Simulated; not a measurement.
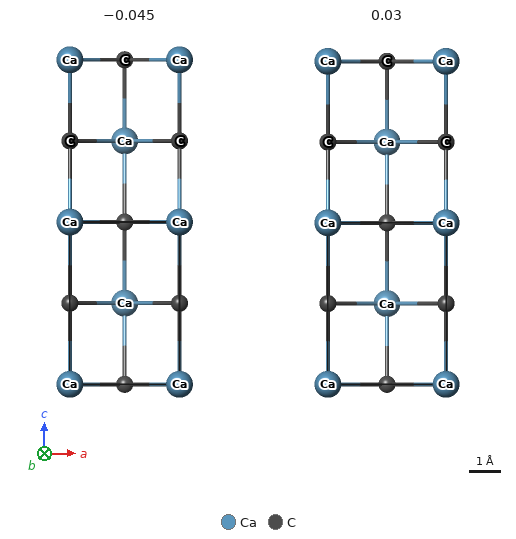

Solid CaC2 (set up in Immm), under uniaxial strain along a (b, c and atoms relaxed), with energies (extrapolated to zero smearing) counted from the relaxed crystal, which is the row at zero. The picture shows the first and the last member. A ball-and-stick model of the cell of the calculation, repeated 1 × 1 × 2 with one cell outlined, seen along the b axis.

Computed with an electronic-structure code: DFT r2SCAN, scalar-relativistic, plane waves, PAW. Settings: plane-wave cutoff 500 eV; k-point mesh 6 × 6 × 4; occupations gaussian; smearing width 0.02 eV; no spin polarisation; force threshold 0.008 eV/Å.

```json
{"strain": "−0.045", "energy (meV/atom)": "10.17", "a (Å)": "3.608", "b (Å)": "4.951", "c (Å)": "5.343", "band gap (eV)": "2.61"}
{"strain": "−0.03", "energy (meV/atom)": "?", "a (Å)": "?", "b (Å)": "?", "c (Å)": "?", "band gap (eV)": "?"}
{"strain": "−0.015", "energy (meV/atom)": "1.08", "a (Å)": "3.722", "b (Å)": "4.896", "c (Å)": "5.335", "band gap (eV)": "2.73"}
{"strain": "0.0", "energy (meV/atom)": "0.00", "a (Å)": "3.778", "b (Å)": "4.871", "c (Å)": "5.330", "band gap (eV)": "2.75"}
{"strain": "0.015", "energy (meV/atom)": "1.04", "a (Å)": "3.835", "b (Å)": "4.848", "c (Å)": "5.324", "band gap (eV)": "2.77"}
{"strain": "0.03", "energy (meV/atom)": "4.04", "a (Å)": "3.892", "b (Å)": "4.826", "c (Å)": "5.317", "band gap (eV)": "2.79"}
```

Q: Estimate the missing row from the others, and compare with the calculation.

A: A parabola through three neighbouring rows (−0.045, −0.015, 0.0) gives, with Lagrange weights, (0.3333)(10.17) + (1.0000)(1.08) + (−0.3333)(0.00) = 4.47 meV/atom. The calculation gives 4.41 meV/atom (a = 3.665 Å, b = 4.922 Å, c = 5.339 Å). The estimate is 0.06 meV/atom too high. For the gap a parabola through the rows −0.045, −0.015, 0.0 gives 2.68 eV, and the calculation 2.70 eV (semilocal gaps, lower than measured ones as a rule). From the first member to the last: C–Ca 2.585 → 2.643 Å, C–Ca 2.743 → 2.731 Å.

The whole series:

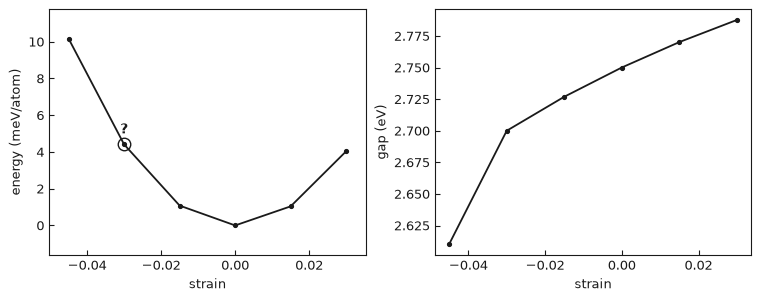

Wall times with 6 atoms in the input, where recorded: r2SCAN single point, 13 s; r2SCAN cell relaxation (5 runs), 1.9 to 2.4 min each. They ran on one thread (processor not recorded). The times give a sense of scale, and aren't a controlled comparison. The program was a development build.
